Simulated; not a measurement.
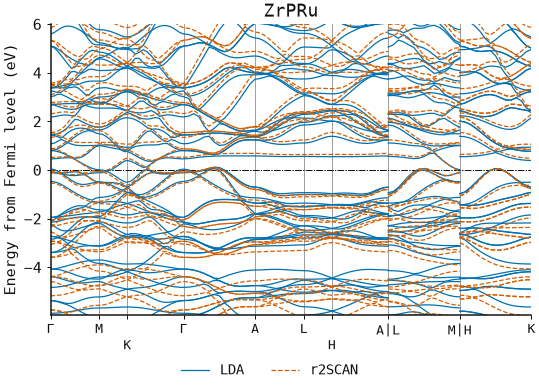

Band structures of ZrPRu, space group P-62m (No. 189), 9 atoms in the cell, by two methods on the same cell. Each is counted from its own Fermi level.

How do the methods compare?

Answer. Both give a metal. The 9 bands that come within 1 eV of the Fermi level differ by 0.09 eV on average and by 0.26 eV at most (at Γ).

Settings. LDA: DFT LDA, scalar-relativistic, plane waves, PAW, no spin polarisation, 6×6×10 k mesh, 420 eV cutoff, Gaussian smearing of 0.1 eV. r2SCAN: DFT r2SCAN, scalar-relativistic, plane waves, PAW, no spin polarisation, 6×6×10 k mesh, 500 eV cutoff.

Timing: of two timed runs behind this (inputs of 9 atoms), the shorter needed 2.7 min of wall time and the longer 4.4 min, on 2 threads of Arm Neoverse V1. The hosts were shared, and the program was a development build.
